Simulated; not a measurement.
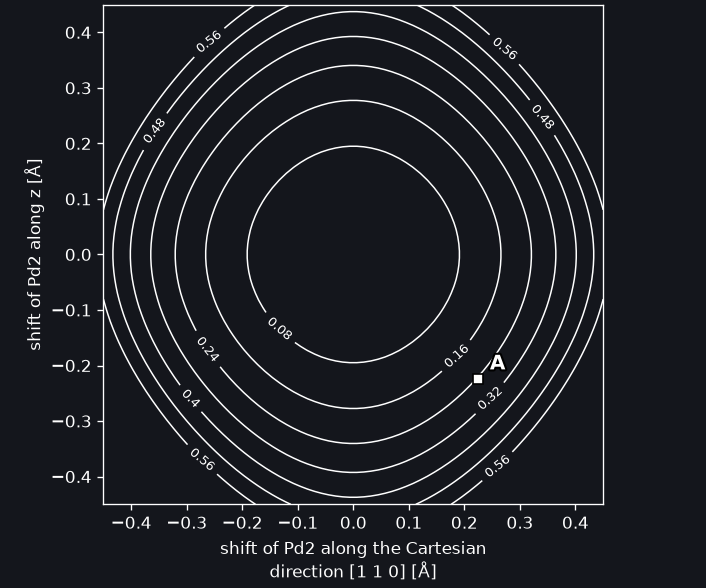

InPd (Pm-3m, No. 221; 2 atoms in the cell). 
- Atom Pd2 is moved over a plane while all other atoms and the cell stay fixed (its periodic images move with it) (x, y and z along the cube axes).
- The first coordinate is: shift of Pd2 along the Cartesian direction [1 1 0]; the second: shift of Pd2 along z.
- The scan uses a 5 × 5 grid; 9 points were computed and 16 follow by symmetry.
- Points are written as (first, second).
- Energies: eV per cell, counted from the lowest grid point.
- The reference cell is the one listed in the database, not relaxed at this level.
- Theory: DFT PBE, scalar-relativistic, plane waves, PAW. Settings: cutoff 420 eV, k-mesh 14×14×14, gaussian smearing 0.15 eV, no spin polarisation.

The picture shows contour lines labelled in eV (none above 0.56), the point A. Between grid points the surface is interpolated.

Which way does the force act at A, and how strong is it?

A, at (0.225 Å, −0.225 Å), is not a stationary point. The computed force is 1.8 eV/Å in the plane, pointing up and left in the picture (components −1.3 and 1.2 eV/Å).
